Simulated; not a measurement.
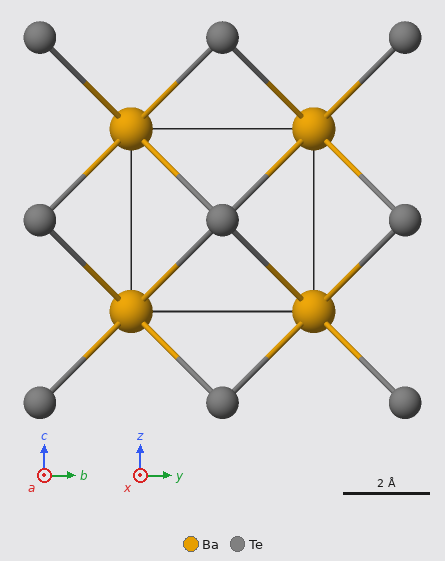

Energy scan for crystalline BaTe (Pm-3m), in which the cell is strained along y alone, with the atoms kept at their fractional coordinates. x, y and z are the Cartesian axes of the input. The picture shows the reference cell. A ball-and-stick model of the cell of the calculation, seen along the a axis.

All numbers below come from an electronic-structure code, DFT PBEsol, scalar-relativistic, plane waves, PAW. Settings: plane-wave cutoff 420 eV; k-point mesh 6 × 6 × 6; occupations gaussian; smearing width 0.05 eV; no spin polarisation. Energies (free energies at the smearing named) are counted from the cell as listed in its source, which wasn't relaxed.

```
Ba Te
1.0
     4.26247    0.00000    0.00000
     0.00000    4.26247    0.00000
     0.00000    0.00000    4.26247
Ba Te
1 1
Direct
  0.00000 0.00000 0.00000
  0.50000 0.50000 0.50000
```

**What energies does the calculation give (the strain: −0.0200, −0.0150, −0.0100, −0.0050, 0.0000, 0.0050, 0.0100, 0.0150, 0.0175, 0.0200)?**

```tsv
strain	ΔE (meV/atom)
−0.0200	−7.0
−0.0150	−6.0
−0.0100	−4.4
−0.0050	−2.4
0.0000	0.0
0.0050	2.9
0.0100	6.2
0.0150	10.0
0.0175	12.0
0.0200	14.1
```

Of the computed points the lowest is at the strain −0.02, −7.0 meV/atom. The energy is still falling at the end of the range, so the minimum along this coordinate lies there or beyond. The end points stand at −7.0 meV/atom (−0.02) and 14.1 meV/atom (0.02). The unrelaxed reference is under a pressure of −2.2 GPa, which tilts the curve. The distortion takes the space group from Pm-3m to P4/mmm. At the strain −0.02 the cell of the drawing goes b 4.262 → 4.177 Å.

The computed profile:

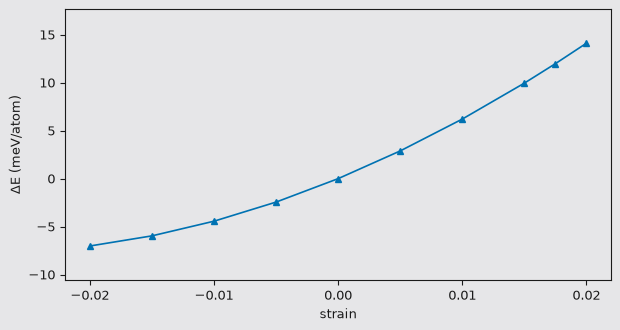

Timing: 10 of the runs behind this (PBEsol single point; inputs of 2 atoms) took 2.2 to 4 s of wall time each (median 3.8 s), on one thread (processor not recorded). The program was a development build.
